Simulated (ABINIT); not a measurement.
## TiO₂: dielectric calculation (part 3 of 3)

Continued. System: TiO₂ (P4₂/mnm, 6 atoms in the cell). Method: Kohn-Sham DFT of a periodic cell, LDA, JTH PAW LDA v2.0, no spin polarisation (ABINIT 10.8.3); cutoff 517.02 eV, 4×4×8 k-mesh, fixed occupations. The structure derives from a Materials Project entry.

Geometry of the input (Å; fractional positions):
```
4.5998  0.0000  0.0000
0.0000  4.5998  0.0000
0.0000  0.0000  2.9592
Ti 0.0000  0.0000  0.5000
Ti 0.5000  0.5000  0.0000
O  0.3043  0.3043  0.5000
O  0.1957  0.8043  0.0000
O  0.8043  0.1957  0.0000
O  0.6957  0.6957  0.5000
```

### What the program printed, continued
```
 ---- first-order wavefunction calculations are completed ----

 respfn : d/dk was computed, but no 2DTE, so no DDB output.

================================================================================
== DATASET  3 ==================================================================

--- !DatasetInfo
iteration_state: {dtset: 3, }
dimensions: {natom: 6, nkpt: 64, mband: 24, nsppol: 1, nspinor: 1, nspden: 1, mpw: 1681, }
cutoff_energies: {ecut:  19.0, pawecutdg:  38.0, }
electrons: {nelect:   4.80000000E+01, charge:   0.00000000E+00, occopt:   1.00000000E+00, tsmear:   1.00000000E-02, }
meta: {optdriver: 1, rfelfd: 3, }
...

 mkfilename : getwfk/=0, take file _WFK from output of DATASET   1.

 mkfilename : getddk/=0, take file _1WF from output of DATASET   2.

 Exchange-correlation functional for the present dataset will be:
  LDA: Perdew-Wang 92 LSD fit to Ceperley-Alder data - ixc=7
  J.P.Perdew and Y.Wang, PRB 45, 13244 (1992)

 Real(R)+Recip(G) space primitive vectors, cartesian coordinates (Bohr,Bohr^-1):
 R(1)=  8.6924328  0.0000000  0.0000000  G(1)=  0.1150426  0.0000000  0.0000000
 R(2)=  0.0000000  8.6924328  0.0000000  G(2)=  0.0000000  0.1150426  0.0000000
 R(3)=  0.0000000  0.0000000  5.5921032  G(3)=  0.0000000  0.0000000  0.1788236
 Unit cell volume ucvol=  4.2253030E+02 bohr^3
 Angles (23,13,12)=  9.00000000E+01  9.00000000E+01  9.00000000E+01 degrees
 setup1 : take into account q-point for computing boxcut.

 Coarse grid specifications (used for wave-functions):

 getcut: wavevector=  0.0000  0.0000  0.0000  ngfft=  36  36  24
         ecut(hartree)=     19.000   => boxcut(ratio)=   2.11066

 Fine grid specifications (used for densities):

 getcut: wavevector=  0.0000  0.0000  0.0000  ngfft=  50  50  32
         ecut(hartree)=     38.000   => boxcut(ratio)=   2.06214
--------------------------------------------------------------------------------

-open ddk wf file :runo_DS2_1WF19
-open ddk wf file :runo_DS2_1WF20
-open ddk wf file :runo_DS2_1WF21

 ==>  initialize data related to q vector <==

 The list of irreducible perturbations for this q vector is:
    1)    idir= 1    ipert=   8
    2)    idir= 3    ipert=   8

================================================================================

 The perturbation idir=   2  ipert=   8 is
 symmetric of a previously calculated perturbation.
 So, its SCF calculation is not needed.

--------------------------------------------------------------------------------
 Perturbation wavevector (in red.coord.)   0.000000  0.000000  0.000000
 Perturbation : homogeneous electric field along direction   1
 The set of symmetries contains only one element for this perturbation.
 symkpt : not enough symmetry to change the number of k points.

--------------------------------------------------------------------------------

--------------------------------------------------------------------------------

 Initialisation of the first-order wave-functions :
  ireadwf=   0

--- !BeginCycle
iteration_state: {dtset: 3, }
solver: {iscf: 7, nstep: 80, nline: 4, wfoptalg: 10, }
tolerances: {tolvrs: 1.00E-08, }
...

     iter   2DEtotal(Ha)        deltaE(Ha) residm    vres2
-ETOT  1  -107.10673712754     -1.071E+02 1.648E+00 2.900E+04
 ETOT  2  -106.51987642409      5.869E-01 9.152E-02 2.279E+04
 ETOT  3  -115.84105797263     -9.321E+00 2.256E-02 2.804E+03
 ETOT  4  -116.73041854265     -8.894E-01 2.291E-03 2.807E+01
 ETOT  5  -116.75388092456     -2.346E-02 2.858E-04 2.875E+00
 ETOT  6  -116.75460850214     -7.276E-04 5.329E-05 2.866E-01
 ETOT  7  -116.75479980142     -1.913E-04 6.094E-06 7.827E-04
 ETOT  8  -116.75480127479     -1.473E-06 1.237E-06 7.082E-04
 ETOT  9  -116.75480176173     -4.869E-07 1.267E-07 1.041E-05
 ETOT 10  -116.75480178768     -2.595E-08 2.357E-08 1.994E-06
 ETOT 11  -116.75480179136     -3.679E-09 2.684E-09 3.261E-08
 ETOT 12  -116.75480179179     -4.353E-10 4.934E-10 2.280E-09

 At SCF step   12       vres2   =  2.28E-09 < tolvrs=  1.00E-08 =>converged.
-open ddk wf file :runo_DS2_1WF19
-open ddk wf file :runo_DS2_1WF20
-open ddk wf file :runo_DS2_1WF21
================================================================================

 ----iterations are completed or convergence reached----

 Mean square residual over all n,k,spin=   13.388E-13; max=  49.338E-11

 2DEtotal=   -0.1167548018E+03 Ha. Also 2DEtotal=   -0.317706000763E+04 eV
    (  non-var. 2DEtotal :   -1.1675479393E+02 Ha)

--------------------------------------------------------------------------------
 Perturbation wavevector (in red.coord.)   0.000000  0.000000  0.000000
 Perturbation : homogeneous electric field along direction   3
 The set of symmetries contains only one element for this perturbation.
 symkpt : not enough symmetry to change the number of k points.

--------------------------------------------------------------------------------

--------------------------------------------------------------------------------

 Initialisation of the first-order wave-functions :
  ireadwf=   0

--- !BeginCycle
iteration_state: {dtset: 3, }
solver: {iscf: 7, nstep: 80, nline: 4, wfoptalg: 10, }
tolerances: {tolvrs: 1.00E-08, }
...

     iter   2DEtotal(Ha)        deltaE(Ha) residm    vres2
-ETOT  1  -333.73728093080     -3.337E+02 4.265E+00 4.083E+03
 ETOT  2  -340.01222333210     -6.275E+00 1.937E-01 6.813E+02
 ETOT  3  -340.34060141740     -3.284E-01 1.031E-02 7.654E+00
 ETOT  4  -340.35359545454     -1.299E-02 5.636E-04 1.167E-01
 ETOT  5  -340.35397392893     -3.785E-04 5.696E-05 4.015E-03
 ETOT  6  -340.35399689964     -2.297E-05 2.369E-06 4.997E-05
 ETOT  7  -340.35399840885     -1.509E-06 3.247E-07 2.672E-06
 ETOT  8  -340.35399852315     -1.143E-07 1.501E-08 4.074E-07
 ETOT  9  -340.35399853209     -8.944E-09 2.098E-09 2.047E-08
 ETOT 10  -340.35399853282     -7.245E-10 1.084E-10 4.001E-09

 At SCF step   10       vres2   =  4.00E-09 < tolvrs=  1.00E-08 =>converged.
-open ddk wf file :runo_DS2_1WF21
-open ddk wf file :runo_DS2_1WF20
-open ddk wf file :runo_DS2_1WF19
================================================================================

 ----iterations are completed or convergence reached----

 Mean square residual over all n,k,spin=   10.394E-13; max=  10.838E-11

 2DEtotal=   -0.3403539985E+03 Ha. Also 2DEtotal=   -0.926150411444E+04 eV
    (  non-var. 2DEtotal :   -3.4035395432E+02 Ha)
================================================================================

 ---- first-order wavefunction calculations are completed ----

 ==> Compute Derivative Database <==
 The violation of the charge neutrality conditions
 by the effective charges is as follows :
    atom        electric field
 displacement     direction
       1               1        0.017164        0.000000
       1               2        0.000000        0.000000
       1               3       -0.000000        0.000000
       2               1        0.000000        0.000000
       2               2        0.017164        0.000000
       2               3       -0.000000        0.000000
       3               1       -0.000000        0.000000
       3               2       -0.000000        0.000000
       3               3        0.038821        0.000000

 Effective charge tensors after
 imposition of the charge neutrality (if requested by user),
 and eventual restriction to some part :
   atom    displacement
         1         1    6.335762E+00    1.017029E+00   -3.907571E-17
         1         2    1.017029E+00    6.335762E+00    4.138473E-17
         1         3    1.044283E-17    8.704742E-17    7.697020E+00
         2         1    6.335762E+00   -1.017029E+00    4.546992E-17
         2         2   -1.017029E+00    6.335762E+00   -1.074582E-16
         2         3   -7.109707E-17   -1.584306E-16    7.697020E+00
         3         1   -3.167881E+00   -1.818516E+00    1.181130E-12
         3         2   -1.818516E+00   -3.167881E+00   -9.742966E-13
         3         3    1.011660E-12   -9.585260E-13   -3.848510E+00
         4         1   -3.167881E+00    1.818516E+00   -1.181355E-12
         4         2    1.818516E+00   -3.167881E+00   -9.740472E-13
         4         3   -1.011895E-12   -9.582454E-13   -3.848510E+00
         5         1   -3.167881E+00    1.818516E+00    1.181353E-12
         5         2    1.818516E+00   -3.167881E+00    9.741023E-13
         5         3    1.011951E-12    9.582920E-13   -3.848510E+00
         6         1   -3.167881E+00   -1.818516E+00   -1.181134E-12
         6         2   -1.818516E+00   -3.167881E+00    9.743076E-13
         6         3   -1.011656E-12    9.585509E-13   -3.848510E+00
 Now, the imaginary part of the dynamical matrix is zeroed

  Dielectric tensor, in cartesian coordinates,
     j1       j2             matrix element
  dir pert dir pert     real part    imaginary part

   1    8   1    8         7.6458368204        -0.0000000000

   2    8   2    8         7.6458368204        -0.0000000000

   3    8   3    8         9.0181360989        -0.0000000000

  Effective charges, in cartesian coordinates,
  (from electric field response)
   if specified in the inputs, charge neutrality has been imposed
     j1       j2             matrix element
  dir pert dir pert     real part    imaginary part

   1    1   1    8         6.3357620846         0.0000000000
   2    1   1    8         1.0170290087         0.0000000000
   1    2   1    8         6.3357620846         0.0000000000
   2    2   1    8        -1.0170290087         0.0000000000
   1    3   1    8        -3.1678810424         0.0000000000
   2    3   1    8        -1.8185159424         0.0000000000
   1    4   1    8        -3.1678810424         0.0000000000
   2    4   1    8         1.8185159424         0.0000000000
   1    5   1    8        -3.1678810424         0.0000000000
   2    5   1    8         1.8185159424         0.0000000000
   1    6   1    8        -3.1678810424         0.0000000000
   2    6   1    8        -1.8185159424         0.0000000000

   1    1   2    8         1.0170290087         0.0000000000
   2    1   2    8         6.3357620846         0.0000000000
   1    2   2    8        -1.0170290087         0.0000000000
   2    2   2    8         6.3357620846         0.0000000000
   1    3   2    8        -1.8185159424         0.0000000000
   2    3   2    8        -3.1678810424         0.0000000000
   1    4   2    8         1.8185159424         0.0000000000
   2    4   2    8        -3.1678810424         0.0000000000
   1    5   2    8         1.8185159424         0.0000000000
   2    5   2    8        -3.1678810424         0.0000000000
   1    6   2    8        -1.8185159424         0.0000000000
   2    6   2    8        -3.1678810424         0.0000000000

   3    1   3    8         7.6970199088         0.0000000000
   3    2   3    8         7.6970199088         0.0000000000
   3    3   3    8        -3.8485099547         0.0000000000
   3    4   3    8        -3.8485099547         0.0000000000
   3    5   3    8        -3.8485099547         0.0000000000
   3    6   3    8        -3.8485099547         0.0000000000

  Warning: The rigid-atom proper piezoelectric tensor
  from  electric field response requires nsym=1

== END DATASET(S) ==============================================================
================================================================================

 -outvars: echo values of variables after computation  --------
            acell      1.0000000000E+00  1.0000000000E+00  1.0000000000E+00 Bohr
           etotal1    -1.8241929977E+02
           etotal2    -6.2163629760E+01
           etotal3    -3.4035399853E+02
            fcart1    -0.0000000000E+00 -0.0000000000E+00 -0.0000000000E+00
                      -0.0000000000E+00 -0.0000000000E+00 -0.0000000000E+00
                       1.6944080201E-03  1.6944080201E-03 -0.0000000000E+00
                      -1.6944080201E-03  1.6944080201E-03 -0.0000000000E+00
                       1.6944080201E-03 -1.6944080201E-03 -0.0000000000E+00
                      -1.6944080201E-03 -1.6944080201E-03 -0.0000000000E+00
            fcart3     0.0000000000E+00  0.0000000000E+00  0.0000000000E+00
                       0.0000000000E+00  0.0000000000E+00  0.0000000000E+00
                       0.0000000000E+00  0.0000000000E+00  0.0000000000E+00
                       0.0000000000E+00  0.0000000000E+00  0.0000000000E+00
                       0.0000000000E+00  0.0000000000E+00  0.0000000000E+00
                       0.0000000000E+00  0.0000000000E+00  0.0000000000E+00
            rprim      8.6924327600E+00  0.0000000000E+00  0.0000000000E+00
                       0.0000000000E+00  8.6924327600E+00  0.0000000000E+00
                       0.0000000000E+00  0.0000000000E+00  5.5921031727E+00
           strten1     2.8542261851E-04  2.8542261851E-04  3.8277915143E-04
                       0.0000000000E+00  0.0000000000E+00  0.0000000000E+00
           strten3     0.0000000000E+00  0.0000000000E+00  0.0000000000E+00
                       0.0000000000E+00  0.0000000000E+00  0.0000000000E+00
           xangst      0.0000000000E+00  0.0000000000E+00  1.4796067790E+00
                       2.2999186604E+00  2.2999186604E+00  0.0000000000E+00
                       1.3998285652E+00  1.3998285652E+00  1.4796067790E+00
                       9.0009009514E-01  3.6997472256E+00  0.0000000000E+00
                       3.6997472256E+00  9.0009009514E-01  0.0000000000E+00
                       3.2000087555E+00  3.2000087555E+00  1.4796067790E+00
             xred      0.0000000000E+00  0.0000000000E+00  5.0000000000E-01
                       5.0000000000E-01  5.0000000000E-01  0.0000000000E+00
                       3.0432132000E-01  3.0432132000E-01  5.0000000000E-01
                       1.9567868000E-01  8.0432132000E-01  0.0000000000E+00
                       8.0432132000E-01  1.9567868000E-01  0.0000000000E+00
                       6.9567868000E-01  6.9567868000E-01  5.0000000000E-01
 Calculation completed.
```

### File anaddb.abo
```
.Version 10.8.3 of ANADDB
================================================================================

 -outvars_anaddb: echo values of input variables ----------------------

 Flags :
     dieflag         2
 Miscellaneous information :
         asr         1

================================================================================

 read the DDB information and perform some checks

  ==== Info on the Cryst% object ====
 Real(R)+Recip(G) space primitive vectors, cartesian coordinates (Bohr,Bohr^-1):
 R(1)=  8.6924328  0.0000000  0.0000000  G(1)=  0.1150426  0.0000000  0.0000000
 R(2)=  0.0000000  8.6924328  0.0000000  G(2)=  0.0000000  0.1150426  0.0000000
 R(3)=  0.0000000  0.0000000  5.5921032  G(3)=  0.0000000  0.0000000  0.1788236
 Unit cell volume ucvol=  4.2253030E+02 bohr^3
 Angles (23,13,12)=  9.00000000E+01  9.00000000E+01  9.00000000E+01 degrees
 Time-reversal symmetry is present
 Reduced atomic positions [iatom, xred, symbol]:
    1)    0.0000000  0.0000000  0.5000000  Ti
    2)    0.5000000  0.5000000  0.0000000  Ti
    3)    0.3043213  0.3043213  0.5000000   O
    4)    0.1956787  0.8043213  0.0000000   O
    5)    0.8043213  0.1956787  0.0000000   O
    6)    0.6956787  0.6956787  0.5000000   O

 DDB file with 3 blocks has been read.

================================================================================

 Dielectric Tensor and Effective Charges

 anaddb : Zero the imaginary part of the Dynamical Matrix at Gamma,
   and impose the ASR on the effective charges

 The violation of the charge neutrality conditions
 by the effective charges is as follows :
    atom        electric field
 displacement     direction
       1               1        0.017164        0.000000
       1               2        0.000000        0.000000
       1               3        0.000000        0.000000
       2               1        0.000000        0.000000
       2               2        0.017164        0.000000
       2               3        0.000000        0.000000
       3               1       -0.000000        0.000000
       3               2       -0.000000        0.000000
       3               3        0.038821        0.000000

 Effective charge tensors after
 imposition of the charge neutrality (if requested by user),
 and eventual restriction to some part :
   atom    displacement
         1         1    6.335762E+00    1.017029E+00    1.971943E-33
         1         2    1.017029E+00    6.335762E+00    2.629258E-33
         1         3   -2.795234E-33   -2.954054E-33    7.697020E+00
         2         1    6.335762E+00   -1.017029E+00    2.366332E-34
         2         2   -1.017029E+00    6.335762E+00   -5.258516E-34
         2         3    1.778785E-33    2.572886E-33    7.697020E+00
         3         1   -3.167881E+00   -1.818516E+00   -5.521442E-34
         3         2   -1.818516E+00   -3.167881E+00   -5.258516E-34
         3         3    2.541122E-34    9.529208E-35   -3.848510E+00
         4         1   -3.167881E+00    1.818516E+00   -5.521442E-34
         4         2    1.818516E+00   -3.167881E+00   -5.258516E-34
         4         3    2.541122E-34    9.529208E-35   -3.848510E+00
         5         1   -3.167881E+00    1.818516E+00   -5.521442E-34
         5         2    1.818516E+00   -3.167881E+00   -5.258516E-34
         5         3    2.541122E-34    9.529208E-35   -3.848510E+00
         6         1   -3.167881E+00   -1.818516E+00   -5.521442E-34
         6         2   -1.818516E+00   -3.167881E+00   -5.258516E-34
         6         3    2.541122E-34    9.529208E-35   -3.848510E+00
 Now, the imaginary part of the dynamical matrix is zeroed

================================================================================

 anaddb : the run completed successfully.
```

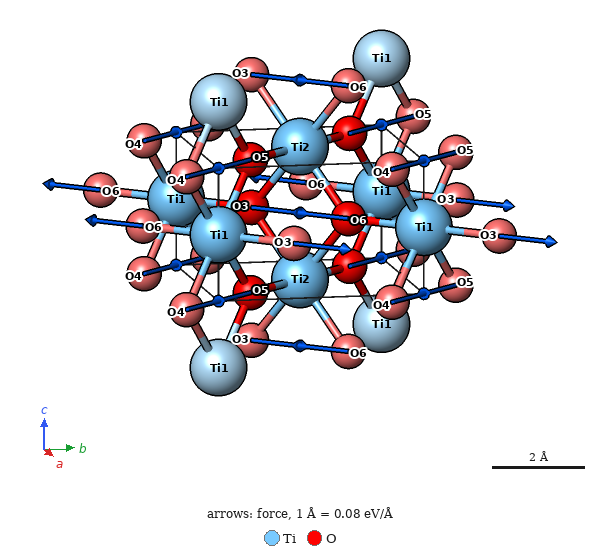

*Forces on the atoms as blue arrows (ball-and-stick view of the cell of the calculation, seen slightly off an axis; neighbours outside the cell are drawn fainter; atoms are numbered from 1 in the order of the input).*

The largest act on all 4 O atoms (0.12 eV/Å). The geometry is not a stationary point of this energy.

### Summary

- outcome: converged
- space group (tolerance 0.01 Å): P4₂/mnm (136)
- electrons treated: 48
- free energy: −4963.8820 eV
- Fermi energy: 4.350 eV
- pressure: −9.35 GPa
- largest force (length of the vector): 0.123 eV/Å
- ε∞ (xx, yy, zz): 7.65, 7.65, 9.02
- Born charges (mean of the diagonal): Ti1, Ti2 (6.79 e); all 4 O atoms (−3.39 e)

### Notes

The cell is under a tension of 9.4 GPa at this level, so it is not at its volume of zero pressure.
